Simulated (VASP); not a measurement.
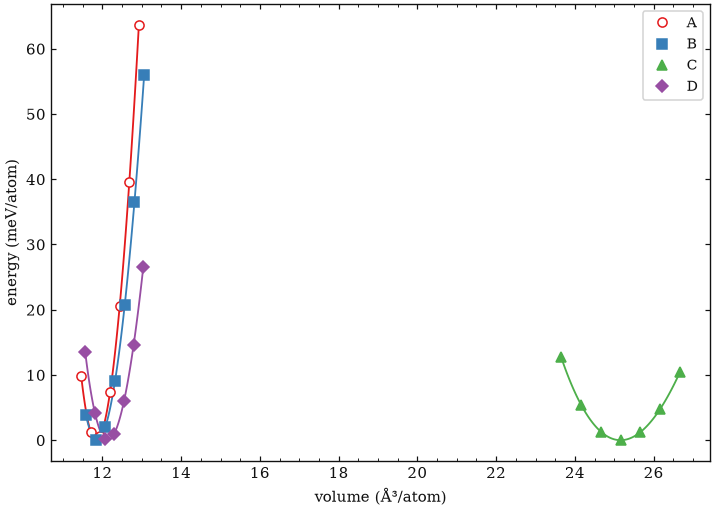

The picture above shows the energy against volume, with one curve for each compound, for AlFe, MnV, PrZn and ZnNi (all in space group Pm-3m (No. 221)). The labels are replaced by letters.

Method: plane-wave DFT, collinear spins; energies at scaled volumes of the given cell, shape and fractions fixed, counted from the fit's minimum, third-order Birch-Murnaghan fit (VASP 6.6.1). Level: PBE, collinear spin.

occupations Fermi–Dirac; smearing width 0.05 eV; potentials VASP PAW PBE potentials, recommended; wave cutoff 520 eV.

**Which letter stands for which compound?**

A: MnV; B: AlFe; C: PrZn; D: ZnNi.

Note: may lie on a higher state (PrZn).

Cost: 32 timed runs behind this took 18 s to 9 min of wall time each (median 51 s), on one MPI rank of Intel Xeon Platinum 8488C (Sapphire Rapids) or Intel Xeon Platinum 8559C (Emerald Rapids). Shared hosts.
